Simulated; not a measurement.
# InSe (C2/m): settings compared

Aim: see how the results for InSe move with the level of theory and the settings. Levels: r2SCAN, PBEsol. Tasks: band structure, single point, equation of state.

Program: an electronic-structure code. These are calculated values, not measurements. Logs are shortened: lines on timing, memory, paths and dates and some standing lists are left out, and cuts for length are marked.

### Step 1. The structure

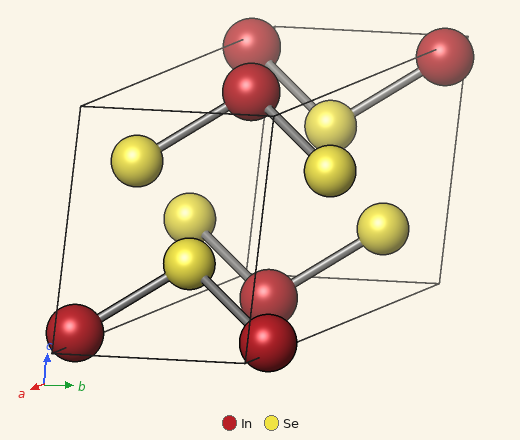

The structure, seen slightly off an axis (indium red, selenium yellow).

The cell comes from a database or a generator and needn't be the stable form of this composition.

### Step 2. Band structure, r2SCAN

File input.yaml:

```yaml
crystal:
  lattice:
    - [5.8263928781, -2.054648955, 0.0]
    - [5.8263928781, 2.054648955, 0.0]
    - [-1.723233014, 0.0, 4.7713478577]
  atoms:
    - { symbol: In, position: [0.88820325, 0.88820325, 0.04684136] }
    - { symbol: In, position: [0.11179675, 0.11179675, 0.95315864] }
    - { symbol: Se, position: [0.66092759, 0.66092759, 0.66895562] }
    - { symbol: Se, position: [0.33907241, 0.33907241, 0.33104438] }
hamiltonian:
  xc: r2scan
  pseudopotentials: { kind: paw }
kpoints:
  mp_grid: { grid: [7, 7, 6] }
  band_path:
    path:
      - [[0.0, 0.5, 0.0], [0.0, 0.0, 0.0], [0.0, 0.0, -0.5]]
      - [[0.0, 0.5, -0.5], [0.0, 0.0, 0.0], [-0.5, -0.5, 0.5]]
      - [[-0.5, 0.0, 0.5], [0.0, 0.0, 0.0], [-0.5, -0.5, 0.0]]
      - [[-0.5, 0.0, 0.0], [0.0, 0.0, 0.0]]
    npoints: 14
scf:
  occupations: { method: fermi_dirac, width: 0.05 }
  n_extra_bands: 10
output:
  forces: true
  stress: true
  eigenvalues: true
  fatbands: false
  write_density: true
  write_potential: true
  elf: true
  volumetric_format: npy
```

Potentials or basis: built-in PAW.

Started as:

```sh
> dft run input.yaml --threads 2 --pin off --max-ram 5632MiB --backend cpu --events-out ev --progress --plain --runs-dir out
```

Standard output:

```text
Warning: RAYON_NUM_THREADS=2 ignored (pool sized by the plan → 2); use --threads N
scf.n_extra_bands = 10 over 29 filled bands (N_el = 58.0): the run solves 39 bands
Engine: dft, x86_64-unknown-linux-gnu
Pseudopotentials: kind: paw
Pseudopotential: In, paw, valence charge 13, recommended cutoff 500 eV (meta_gga), In.paw
Pseudopotential: Se, paw, valence charge 16, recommended cutoff 500 eV (meta_gga), Se.paw
Functional definition: r2SCAN
  parameter k0 = 0.174
  parameter k1 = 0.065
  parameter a1 = 4.9479
  exchange = r2scan_x(k0 = k0, k1 = k1, a1 = a1)
  correlation = r2scan_c
Crystal: 4 atoms, lattice volume = 114.237 Å³
Basis set: ecut = 500 eV, 2887 PW (Γ), exchange–correlation on 192×192×160 points (64 copies of the dense FFT grid, shifted against one another)
Bands: 39, of which v1, the nominal top of the filled ones, is band 29 counted from 1 (28 counted from 0)
Symmetry: 4 space group operations
Space group: C2/m (ITA 12), of the structure as read, at distance tolerance 4.9e-5 Å
k-points: 88 of 294
Non-local potential: In, projectors of the file, l = 0: 2, l = 1: 2, l = 2: 2, l = 3: 2
Non-local potential: Se, projectors of the file, l = 0: 2, l = 1: 2, l = 2: 3, l = 3: 1
PAW form: soft (Blöchl's): semilocal exchange-correlation on the pseudo side does not see the compensation charge
PAW frozen core: In, regenerated for the run's functional (the file was generated under x = pbe(κ = 0.804, μ = 0.2195149727645171), c = pbe(β = 0.06672455060314922))
PAW frozen core: Se, regenerated for the run's functional (the file was generated under x = pbe(κ = 0.804, μ = 0.2195149727645171), c = pbe(β = 0.06672455060314922))
PAW one-centre angular grid: In, 590 points (default); XC on 289 of its mesh's 2783 points in the sphere
PAW one-centre angular grid: Se, 590 points (default); XC on 160 Gauss nodes
Initial density: superposition of atomic densities (neutral atoms: chi_scale 0, normalization atom), corrected by the library's trained network
Initial wavefunctions: pseudopotential atomic-orbital guess
Functional: x = r2scan, c = r2scan; τ floored in thin density (d = 2e-4 eV/Å³)
SCF iter   1: F=—  HF=-22182.481591 eV  |F-HF|=—  |Δ(HF+E_count)|=         —  Δρ=6.92e-3  dr2=4.58e-2  dr2_τ=1.38e-2  ethr=1.77e-3  ⟨swp⟩=6.9  Hψ=15172  notcnv=0  defer=96
preconditioner: auto → Resta (q_TF=auto, 2.437 Å⁻¹)  ε∞=2.7  [insulator: Δε(μ)=1.509 eV  Ē_g=16.377 eV  σ=0.050 eV  W_gap=1.00  n_scr=32 (ndim 8)  ℏωp=21.4 eV  f_vac=0.050  D(μ)=0.00/eV (n_scr^D=0)  ε∞_Penn≈2.7]
SCF iter   2: F=—  HF=-22182.492332 eV  |F-HF|=—  |Δ(HF+E_count)|=   1.07e-2  Δρ=2.76e-3  dr2=7.46e-3  dr2_τ=3.61e-4  ethr=7.90e-5  ⟨swp⟩=2.0  Hψ=6462  notcnv=0  defer=246
SCF iter   3: F=—  HF=-22182.492855 eV  |F-HF|=—  |Δ(HF+E_count)|=   5.23e-4  Δρ=8.26e-4  dr2=6.78e-4  dr2_τ=1.52e-5  ethr=1.29e-5  ⟨swp⟩=3.0  Hψ=5010  notcnv=0  defer=246
SCF iter   4: F=—  HF=-22182.493002 eV  |F-HF|=—  |Δ(HF+E_count)|=   1.48e-4  Δρ=2.04e-4  dr2=4.15e-5  dr2_τ=1.54e-6  ethr=1.17e-6  ⟨swp⟩=3.0  Hψ=5738  notcnv=0  defer=246
SCF iter   5: F=—  HF=-22182.493007 eV  |F-HF|=—  |Δ(HF+E_count)|=   4.47e-6  Δρ=5.89e-5  dr2=4.18e-6  dr2_τ=1.58e-7  ethr=7.15e-8  ⟨swp⟩=2.0  Hψ=5533  notcnv=0  defer=246
SCF iter   6: F=—  HF=-22182.493009 eV  |F-HF|=—  |Δ(HF+E_count)|=   1.61e-6  Δρ=1.53e-5  dr2=2.96e-7  dr2_τ=8.83e-9  ethr=7.21e-9  ⟨swp⟩=2.0  Hψ=4763  notcnv=0  defer=246
SCF iter   7: F=-22182.493009 eV  HF=-22182.493009 eV  |F-HF|=4.79e-9  |Δ(HF+E_count)|=   2.83e-7  Δρ=3.24e-6  dr2=1.28e-8  dr2_τ=6.11e-10  ethr=1.72e-10  ⟨swp⟩=13.8  Hψ=25431  notcnv=0
SCF 1 converged in 7 iterations: F = -22182.493009 eV  dr2 = 1.28e-8
NSCF: frozen V_eff on 102 k-points
SCF converged after 7 iterations
Free energy (F): -22182.493009 eV
Harris-Foulkes:  -22182.493009 eV  (|F-HF|=4.79e-9)
Internal energy: -22182.493009 eV  (E = F + TS)
E sigma→0 (E₀):  -22182.493009 eV
Fermi energy:    7.720449 eV
--- Per-component energies (eV) ---
  E_band       = -934.536678
  E_kinetic    = 722.096907
  E_local      = -7773.671135  (includes V_loc(G=0)·N_el)
  E_nonlocal   = -454.850126
  E_hartree    = 3591.439533
  E_xc         = -597.750757
  E_vxc        = -423.563694  (∫ρ·V_xc dr)
  E_paw        = -12219.338159  (= ΣΔE_a)
  E_vpaw       = -212.413008  (= ΣTr[D̂ρ^β])
  E_aug_tail   = -0.000397  (compensation charges beyond the density's cutoff)
  E_vtau       = 24.988003  (kinetic-family band-sum trace: ∫τ·v_τ [+ j·A + Jᵃ·Aᵃ] dr)
  E_ewald      = -5448.820425
  E_core_change = -1.598449  (= ΣΔE_core)
  E_smearing   = -0.000000  (= −TS)
  E_closure    = 0.000000  (closes the sum)
  Σ components = -22182.493009   (vs F -22182.493009, Δ=0.00e0)
--- Forces (eV/Å), atoms counted from 1 ---
  atom   1  In    -0.02324348     0.00000000    -0.00402613
  atom   2  In     0.02324348    -0.00000000     0.00402613
  atom   3  Se     0.02478258     0.00000000     0.00275658
  atom   4  Se    -0.02478258    -0.00000000    -0.00275658
  max |Σ_I F_I| component: 4.34e-19 eV/Å
--- Stress (GPa, compression-positive) ---
       -0.161083      -0.000000       0.007777
       -0.000000      -0.141490       0.000000
        0.007777       0.000000      -0.046461
  P = ⅓ Tr σ = -0.1163 GPa (-1.163 kbar)
--- Band table (eV; the first three rows and the last of 88) ---
  k-point 0: bands = ["-40.7919", "-40.7916", "-40.7914", "-40.7912", "-40.7660", "-40.7656", "-40.7655", "-40.7652", "-40.7535", "-40.7535", "-8.0859", "-7.9666", "-7.7757", "-7.7425", "-7.7013", "-7.7013", "-7.6494", "-7.5925", "-7.5651", "-7.4057", "-6.6640", "-4.9308", "2.2560", "3.0771", "3.2908", "4.6996", "4.9149", "5.5852", "5.7660", "9.9975", "10.2605", "11.0643", "12.1670", "12.8982", "12.9819", "14.2381", "15.7702", "17.1937", "17.7603"]
  k-point 1: bands = ["-40.7919", "-40.7916", "-40.7914", "-40.7912", "-40.7660", "-40.7656", "-40.7655", "-40.7652", "-40.7536", "-40.7535", "-8.0903", "-7.9658", "-7.7763", "-7.7413", "-7.7030", "-7.7012", "-7.6488", "-7.5922", "-7.5649", "-7.4080", "-6.5651", "-5.0435", "1.9692", "2.8394", "3.4983", "4.9576", "5.0538", "5.7918", "6.0095", "9.4950", "9.6629", "11.4915", "11.8175", "12.8667", "13.8013", "14.4176", "15.5536", "16.1079", "16.9176"]
  k-point 2: bands = ["-40.7920", "-40.7916", "-40.7914", "-40.7912", "-40.7660", "-40.7657", "-40.7655", "-40.7652", "-40.7536", "-40.7535", "-8.0981", "-7.9643", "-7.7773", "-7.7387", "-7.7063", "-7.7007", "-7.6476", "-7.5918", "-7.5646", "-7.4127", "-6.3076", "-5.3293", "1.5409", "2.4496", "4.1271", "5.0570", "5.6369", "5.8276", "6.4187", "8.8405", "9.1159", "11.3758", "11.5498", "13.5298", "14.0452", "14.1036", "15.5366", "16.3608", "16.8042"]
  k-point 87: bands = ["-40.7920", "-40.7915", "-40.7915", "-40.7911", "-40.7658", "-40.7658", "-40.7654", "-40.7653", "-40.7536", "-40.7535", "-8.0676", "-7.9321", "-7.8313", "-7.8163", "-7.7666", "-7.6894", "-7.6647", "-7.5949", "-7.5129", "-7.3958", "-6.1200", "-5.1665", "0.9282", "2.1134", "4.1040", "4.2721", "5.7325", "6.3485", "6.6287", "9.3512", "10.9960", "11.0037", "11.6894", "13.1593", "13.3271", "14.3183", "15.5731", "15.7838", "16.7461"]
```

Wall time 17 s (2 threads of Intel Xeon 6975P-C (Granite Rapids), shared host); peak memory 1 GiB.

What came out:

* Free energy: -22182.4930 eV
* Pressure: -0.1 GPa
* Largest force: 0.025 eV/Å
* Band gap on the k mesh: 1.51 eV, indirect (least direct gap 1.62 eV)
* Band gap along the path: 1.51 eV, indirect (least direct gap 1.77 eV)

Forces in eV/Å, atoms in the order of the input:
```
In  -0.023  0.000 -0.004
In   0.023  0.000  0.004
Se   0.025  0.000  0.003
Se  -0.025  0.000 -0.003
```

Stress tensor (GPa, compression positive):
```
-0.16  0.00  0.01
 0.00 -0.14  0.00
 0.01  0.00 -0.05
```

Levels at the corners of the path, in eV from the valence-band top:
| point | band 25 | band 26 | band 27 | band 28 | band 29 | band 30 | band 31 | band 32 | band 33 | band 34 |
| --- | --- | --- | --- | --- | --- | --- | --- | --- | --- | --- |
| X | -2.48 | -2.21 | -1.85 | -1.57 | -1.19 | 2.01 | 2.81 | 4.06 | 4.16 | 4.91 |
| Γ | -3.65 | -2.24 | -2.03 | -1.36 | -1.17 | 3.06 | 3.32 | 4.12 | 5.23 | 5.96 |
| Y | -2.21 | -1.82 | -1.44 | -1.11 | -0.37 | 1.51 | 2.45 | 4.11 | 4.29 | 6.86 |
| L | -3.36 | -2.96 | -2.18 | -2.09 | -1.32 | 2.82 | 3.78 | 4.01 | 5.26 | 6.65 |
| Γ | -3.65 | -2.24 | -2.03 | -1.36 | -1.17 | 3.06 | 3.32 | 4.12 | 5.23 | 5.96 |
| Z | -2.26 | -1.72 | -1.34 | -0.74 | -0.45 | 2.52 | 3.49 | 3.83 | 5.13 | 6.15 |
| N | -3.36 | -2.96 | -2.18 | -2.09 | -1.32 | 2.82 | 3.78 | 4.01 | 5.26 | 6.65 |
| Γ | -3.65 | -2.24 | -2.03 | -1.36 | -1.17 | 3.06 | 3.32 | 4.12 | 5.23 | 5.96 |
| M | -2.42 | -2.36 | -1.22 | -0.73 | -0.04 | 1.88 | 3.06 | 3.85 | 4.38 | 6.05 |
| R | -2.48 | -2.21 | -1.85 | -1.57 | -1.19 | 2.01 | 2.81 | 4.06 | 4.16 | 4.91 |
| Γ | -3.65 | -2.24 | -2.03 | -1.36 | -1.17 | 3.06 | 3.32 | 4.12 | 5.23 | 5.96 |

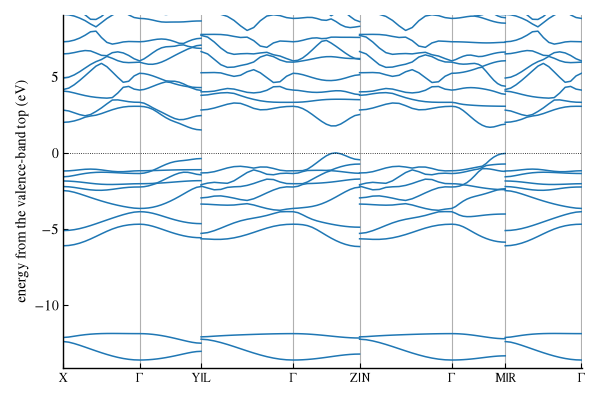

Bands along the path. Deeper bands lie below the picture.

Axes a, b and c in the maps are those of the conventional cell.

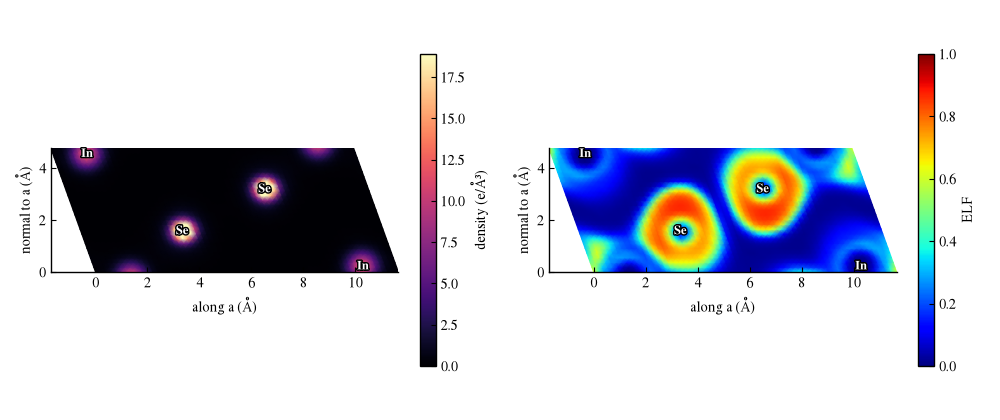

Density (left) and ELF (right) in the ac plane at y = 0.000 (fractional), which holds In and Se. Only atoms in the plane are labelled; the density scale stops at 18.91 e/Å³. Both are smooth PAW fields of the valence electrons: close to the nuclei they are not physical.

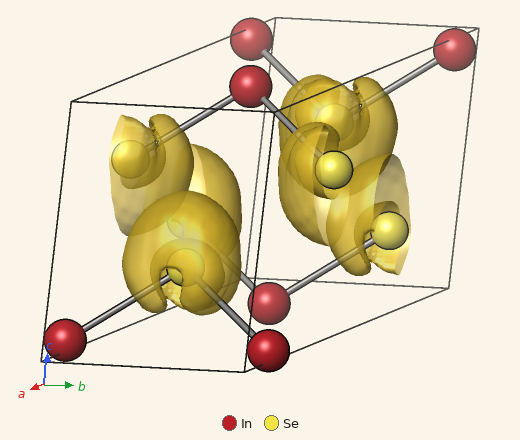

Surface of ELF = 0.75, just under the lower of the main maxima, in one cell; it is cut at the cell's faces.

ELF peaks at 0.87 beside Se, off the lines to its neighbours, 1.0 Å from Se; 0.81 on the Se–In line, 0.9 Å from Se; 0.62 on the In–In line, 1.5 Å from In.

Caveat: spin-orbit coupling is left out, which moves the levels of the heavy elements; the PAW data sets come from PBE, with cores solved anew for the run's functional, which leaves a small shift of forces and pressure.

### Step 3. Single point, r2SCAN, 26.85 Å³/atom (volume scaled by 0.94)

File input.yaml:

```yaml
crystal:
  lattice:
    - [5.7074535273, -2.0127055746, 0.0]
    - [5.7074535273, 2.0127055746, 0.0]
    - [-1.6880551226, 0.0, 4.6739460813]
  atoms:
    - { symbol: In, position: [0.88820325, 0.88820325, 0.04684136] }
    - { symbol: In, position: [0.11179675, 0.11179675, 0.95315864] }
    - { symbol: Se, position: [0.66092759, 0.66092759, 0.66895562] }
    - { symbol: Se, position: [0.33907241, 0.33907241, 0.33104438] }
hamiltonian:
  xc: r2scan
  pseudopotentials: { kind: paw }
kpoints:
  mp_grid: { grid: [7, 7, 6] }
scf:
  occupations: { method: fermi_dirac, width: 0.05 }
output:
  forces: true
  stress: true
  eigenvalues: true
  write_density: true
  write_potential: true
  elf: true
  volumetric_format: npy
```

Potentials or basis: built-in PAW.

Started as:

```sh
> dft run input.yaml --threads 2 --pin off --max-ram 5632MiB --backend cpu --events-out ev --progress --plain --runs-dir out
```

Wall time 12 s (2 threads of Intel Xeon 6975P-C (Granite Rapids), shared host); peak memory 0.96 GiB.

Results (log left out):

```yaml
Free_energy: -22182.4206 eV
Pressure: 3.7 GPa
Largest_force: 0.530 eV/Å
Band_gap_on_the_k_mesh: 1.63 eV, indirect (least direct gap 1.84 eV)
```

Caveat: odd divisions of the mesh miss points on the zone boundary, where band edges often lie, so the gap on the mesh can be too wide; spin-orbit coupling is left out, which moves the levels of the heavy elements; the PAW data sets come from PBE, with cores solved anew for the run's functional, which leaves a small shift of forces and pressure.

### Step 4. Single point, r2SCAN, 27.42 Å³/atom (volume scaled by 0.96)

input.yaml, as its differences from that of step 3:

```diff
@@ -2,5 +2,5 @@
   lattice:
-    - [5.7074535273, -2.0127055746, 0.0]
-    - [5.7074535273, 2.0127055746, 0.0]
-    - [-1.6880551226, 0.0, 4.6739460813]
+    - [5.7476481863, -2.0268800245, 0.0]
+    - [5.7476481863, 2.0268800245, 0.0]
+    - [-1.6999432264, 0.0, 4.706862279]
   atoms:
@@ -21,5 +21 @@
   eigenvalues: true
-  write_density: true
-  write_potential: true
-  elf: true
-  volumetric_format: npy
```

Started as:

```sh
> dft run input.yaml --threads 2 --pin off --max-ram 5632MiB --backend cpu --events-out ev --progress --plain --runs-dir out
```

Run time: 9.6 s. Hardware: 2 threads of Intel Xeon 6975P-C (Granite Rapids), shared host; peak memory 0.96 GiB.

The run converged. Its results:

* Free energy: -22182.4633 eV
* Pressure: 2.3 GPa
* Largest force: 0.339 eV/Å
* Band gap on the k mesh: 1.59 eV, indirect (least direct gap 1.77 eV)

Caveat: odd divisions of the mesh miss points on the zone boundary, where band edges often lie, so the gap on the mesh can be too wide; spin-orbit coupling is left out, which moves the levels of the heavy elements; the PAW data sets come from PBE, with cores solved anew for the run's functional, which leaves a small shift of forces and pressure.

### Step 5. Single point, r2SCAN, 27.99 Å³/atom (volume scaled by 0.98)

input.yaml, as its differences from that of step 4:

```diff
@@ -2,5 +2,5 @@
   lattice:
-    - [5.7476481863, -2.0268800245, 0.0]
-    - [5.7476481863, 2.0268800245, 0.0]
-    - [-1.6999432264, 0.0, 4.706862279]
+    - [5.787288392, -2.0408589492, 0.0]
+    - [5.787288392, 2.0408589492, 0.0]
+    - [-1.7116673433, 0.0, 4.739324424]
   atoms:
```

Started as:

```sh
> dft run input.yaml --threads 2 --pin off --max-ram 5632MiB --backend cpu --events-out ev --progress --plain --runs-dir out
```

Wall time 12 s (2 threads of Intel Xeon 6975P-C (Granite Rapids), shared host); peak memory 0.97 GiB.

The run converged. Its results:

```yaml
Free_energy: -22182.4867 eV
Pressure: 1.0 GPa
Largest_force: 0.163 eV/Å
Band_gap_on_the_k_mesh: 1.55 eV, indirect (least direct gap 1.69 eV)
```

Caveat: odd divisions of the mesh miss points on the zone boundary, where band edges often lie, so the gap on the mesh can be too wide; spin-orbit coupling is left out, which moves the levels of the heavy elements; the PAW data sets come from PBE, with cores solved anew for the run's functional, which leaves a small shift of forces and pressure.

### Step 6. Single point, r2SCAN, 28.56 Å³/atom

input.yaml, as its differences from that of step 5:

```diff
@@ -2,5 +2,5 @@
   lattice:
-    - [5.787288392, -2.0408589492, 0.0]
-    - [5.787288392, 2.0408589492, 0.0]
-    - [-1.7116673433, 0.0, 4.739324424]
+    - [5.8263928781, -2.054648955, 0.0]
+    - [5.8263928781, 2.054648955, 0.0]
+    - [-1.723233014, 0.0, 4.7713478577]
   atoms:
```

Potentials or basis: built-in PAW.

Started as:

```sh
> dft run input.yaml --threads 2 --pin off --max-ram 5632MiB --backend cpu --events-out ev --progress --plain --runs-dir out
```

It took 10 s on 2 threads of Intel Xeon 6975P-C (Granite Rapids), shared host; peak memory 1 GiB.

It converged, with:

```
Free energy            : -22182.4930 eV
Pressure               : -0.1 GPa
Largest force          : 0.025 eV/Å
Band gap on the k mesh : 1.51 eV, indirect (least direct gap 1.62 eV)
```

Caveat: odd divisions of the mesh miss points on the zone boundary, where band edges often lie, so the gap on the mesh can be too wide; spin-orbit coupling is left out, which moves the levels of the heavy elements; the PAW data sets come from PBE, with cores solved anew for the run's functional, which leaves a small shift of forces and pressure.

### Step 7. Single point, r2SCAN, 29.13 Å³/atom (volume scaled by 1.02)

input.yaml, as its differences from that of step 6:

```diff
@@ -2,5 +2,5 @@
   lattice:
-    - [5.8263928781, -2.054648955, 0.0]
-    - [5.8263928781, 2.054648955, 0.0]
-    - [-1.723233014, 0.0, 4.7713478577]
+    - [5.8649793859, -2.0682562983, 0.0]
+    - [5.8649793859, 2.0682562983, 0.0]
+    - [-1.7346454858, 0.0, 4.8029471088]
   atoms:
```

Started as:

```sh
> dft run input.yaml --threads 2 --pin off --max-ram 5632MiB --backend cpu --events-out ev --progress --plain --runs-dir out
```

It took 11 s on 2 threads of Intel Xeon 6975P-C (Granite Rapids), shared host; peak memory 1 GiB.

Results (log left out):

```yaml
Free_energy: -22182.4840 eV
Pressure: -1.1 GPa
Largest_force: 0.153 eV/Å
Band_gap_on_the_k_mesh: 1.47 eV, indirect (least direct gap 1.55 eV)
```

Caveat: odd divisions of the mesh miss points on the zone boundary, where band edges often lie, so the gap on the mesh can be too wide; spin-orbit coupling is left out, which moves the levels of the heavy elements; the PAW data sets come from PBE, with cores solved anew for the run's functional, which leaves a small shift of forces and pressure.

[end of part 1 of 2]
